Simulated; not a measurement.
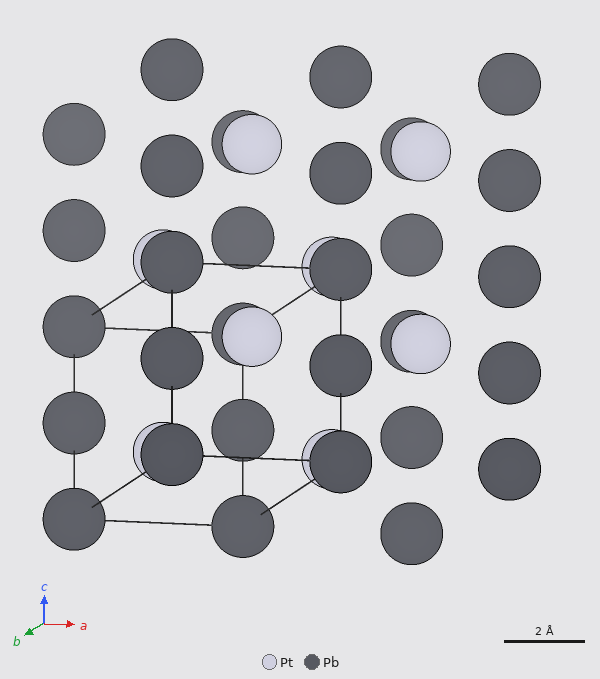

The starting point is a symmetric starting cell of PtPb. A spheres-only model of the cell of the calculation, repeated 2 × 1 × 2 with one cell outlined, seen from a free direction.

Level of theory: DFT PBE, scalar-relativistic, plane waves, PAW. (plane-wave cutoff 420 eV; k-point mesh 12 × 12 × 8; occupations gaussian; smearing width 0.1 eV; no spin polarisation)

Now this is done to it. The cell is strained by +0.8 % along c and +6.8 % across it (volume +15.0 %), the atoms keeping their fractional coordinates. No relaxation follows. The starting cell wasn't computed here and needn't be at equilibrium, so the pressure needn't be due to the change alone.

What is the effect?

The pressure is 1.9 GPa (not all of it need come from the change, since the unchanged cell can be under pressure at this level too). The principal stresses (compression positive) are 19.1 GPa along c and −6.7 GPa across it. All forces vanish by symmetry. Among the bonded contacts that change: Pb–Pt 2.807 → 2.960 Å, Pb–Pb 2.728 → 2.750 Å. The space group stays P6_3/mmc (No. 194).

The changed structure in the same view:

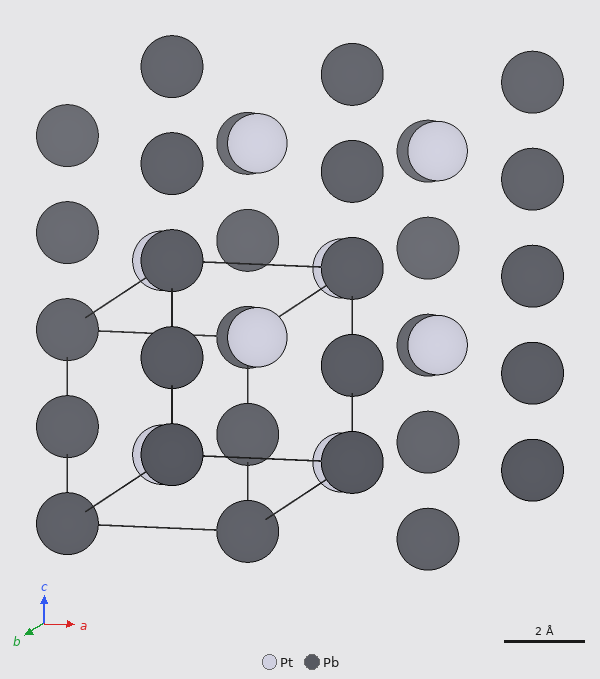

Time and hardware: the PBE single point behind this (4 atoms in its input) needed 36 s of wall time on one thread (processor not recorded). The command was `dft run input.yaml --threads 1 --pin off --max-ram 1331MiB --backend cpu --events-out ev --progress --plain --runs-dir out`. The program was a development build.
